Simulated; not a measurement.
BaBrF and related structures: several calculations on one system

Part 1: Relaxation

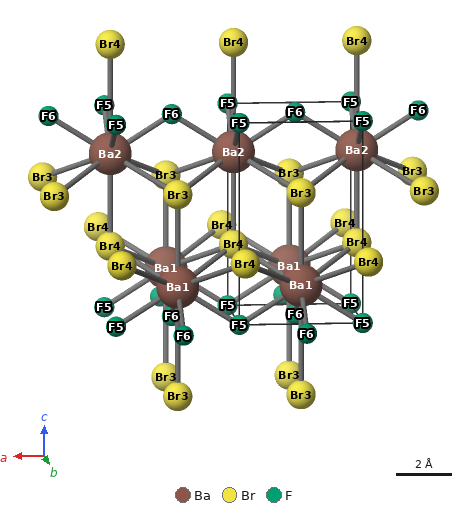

Starting structure of crystalline BaBrF (set up in P4/nmm). The picture is a ball-and-stick view of the cell of the calculation, repeated 2 × 1 × 1 with one cell outlined, seen from a free direction.

The calculation used DFT PBEsol, scalar-relativistic, plane waves, PAW.

Input
```yaml
crystal:
  lattice:
    - [4.508, 0.0, 0.0]
    - [0.0, 4.508, 0.0]
    - [0.0, 0.0, 7.441]
  atoms:
    - { symbol: Ba, position: [0.5, 0.0, 0.1911] }
    - { symbol: Ba, position: [0.0, 0.5, 0.8089] }
    - { symbol: Br, position: [0.5, 0.0, 0.6497] }
    - { symbol: Br, position: [0.0, 0.5, 0.3503] }
    - { symbol: F, position: [0.0, 0.0, 0.0] }
    - { symbol: F, position: [0.5, 0.5, 0.0] }
basis:
  ecutwfc: 420
kpoints:
  mp_grid: { grid: [6, 6, 4] }
hamiltonian:
  xc: pbesol
scf:
  occupations: { method: gaussian, width: 0.02 }
output:
  forces: true
  stress: true
  eigenvalues: true
  write_density: true
  write_potential: true
  elf: true
  volumetric_format: npy
relax:
  adjacent_minimum: "off"
  f_tol: 0.005
  max_steps: 80
  cell: { stress_tol: 0.05 }
```

Command:
```bash
dft run input.yaml --threads 4 --pin off --max-ram 9216MiB --backend cpu --events-out ev --progress --plain --runs-dir out
```

What does the optimiser find from here?

The largest moves relative to the cell, 0.011 Å, are those of Br3 and Br4. Br4 goes along +c. By element the largest moves are Br 0.011 Å, Ba 0.006 Å. F stays in place. Cell: a = b 4.508 → 4.457 Å (−1.1 %), c 7.441 → 7.389 Å (−0.7 %). Volume −2.9 %. Among the contacts that change: Ba1–Br3 3.412 → 3.372 Å, Ba1–Br4 3.401 → 3.366 Å, Ba1–F5 2.665 → 2.641 Å, Ba1–Br3 (another image) 4.029 → 4.017 Å. The space group stays P4/nmm (No. 129). Over 5 accepted moves (7 points after the start) the energy falls by 17.9 meV per cell of the calculation. Largest force component: 0.066 eV/Å at the start, 0.00015 eV/Å at the end. Pressure: −1.26 GPa at the start and 0.00 GPa at the end. At 2 points the geometry stayed and the basis and grid were re-selected for the new cell (energy shift of 3.9 meV per cell of the calculation at most each time). Cost: 18 s on 4 threads of Arm Neoverse V2 (shared host), peak memory 0.51 GiB.

After the run, drawn alike:

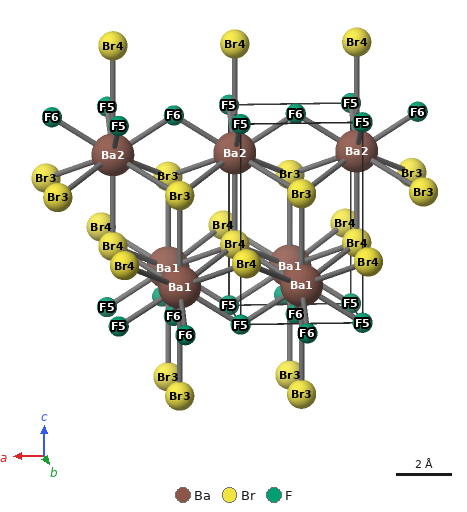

Part 2: Relaxation

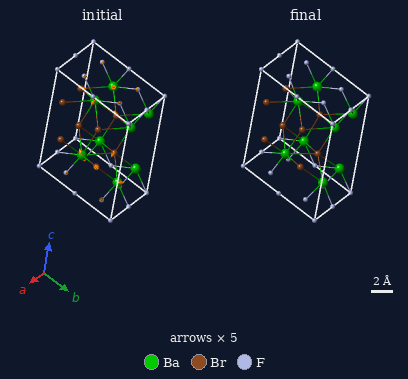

The structure of a defect cell of composition Ba₈Br₈F₇ (cell charge +1) before (left) and after (right) a relaxation, at one scale. The orange arrows give the displacements, 5 times their true length.

Style: ball-and-stick. Shown: the cell of the calculation, slightly off an axis.

Case: F vacancy, atoms relaxed.

Level of theory: DFT PBEsol, scalar-relativistic, plane waves, PAW. Set-up: plane-wave cutoff 420 eV; k-point mesh 4 × 4 × 4; occupations gaussian; smearing width 0.05 eV; no spin polarisation; atoms relaxed in a fixed cell; force threshold 0.02 eV/Å; at most 50 steps.

Q: What changed between the two?

A: The energy falls by 0.435 eV per cell of the calculation in 4 geometry steps. The largest force component goes from 0.87 to 0.0061 eV/Å. The largest moves, 0.15 Å, are those of Ba atoms. Largest moves by element: Ba 0.15 Å, Br 0.12 Å, F 0.07 Å. The lattice vectors keep their values. Some distances before and after: Ba–Br 3.366 → 3.264 Å, Ba–Br 3.372 → 3.457 Å, Ba–Br 3.372 → 3.295 Å, Ba–F 2.641 → 2.582 Å. Bond angles that change, for instance: Ba–F–Ba 106.7° → 115.2°, Ba–Br–Ba 82.9° → 89.6°, Ba–F–Ba 115.1° → 109.5°.

Limits of the set-up: the cell is charged, on a uniform background, and energies carry no finite-size correction.

Part 3: Path

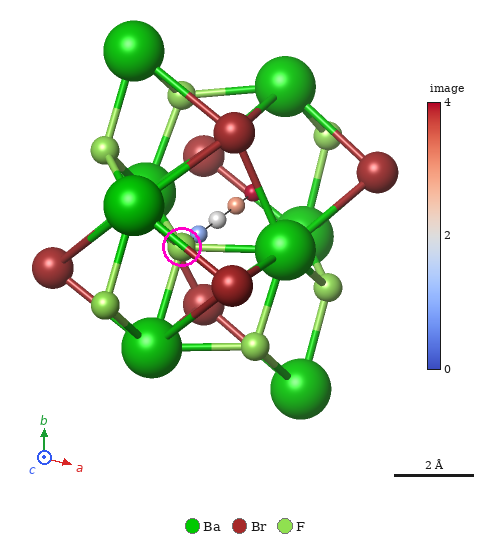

A nudged-elastic-band calculation for a defect cell of composition Ba8Br8F7 (cell charge +1) with an F vacancy (23 atoms in the cell). Images are numbered from 0 (start) to 4 (end). The start is drawn whole; smaller spheres mark the moving atoms (F) in the later images, joined by lines and coloured by the number of the image. Style: ball-and-stick. Shown: the atoms within 5.1 Å of the middle of the path, along the c axis. The moving atom is ringed, with any periodic copies. Bonds to atoms that aren't drawn are left out.

Level of theory: DFT PBEsol, scalar-relativistic, plane waves, PAW. Set-up: plane-wave cutoff 420 eV; k-point mesh 4 × 4 × 4; Gaussian smearing 0.05 eV; 3 movable images; no climbing image; force threshold 0.05 eV/Å; iteration limit 5.

Question: Describe the path and its energy.

Answer: It is a vacancy jump: a nearby atom moves into the empty site and leaves its own site empty. An F atom travels furthest, 3.01 Å from end to end, along [1 1 0], on a straight line. At the highest image its nearest neighbour (Ba) is 2.39 Å away, against 2.65 Å at the start, and the surrounding atoms stand up to 0.19 Å off the mean of their end positions. The two ends have the same energy, and the highest point, image 2, lies 0.64 eV above the start. The band converged in 4 iterations. The largest component of the band force went from 1.3 to 0.03 eV/Å. No image climbed, so unless symmetry puts the highest image on the saddle point, the true maximum along this path can be higher.

Limits of the set-up: the cell is charged, on a uniform background, and energies carry no finite-size correction.

Cost: 21 min on 4 threads of Arm Neoverse V2, on a shared host, peak memory 6.1 GiB.
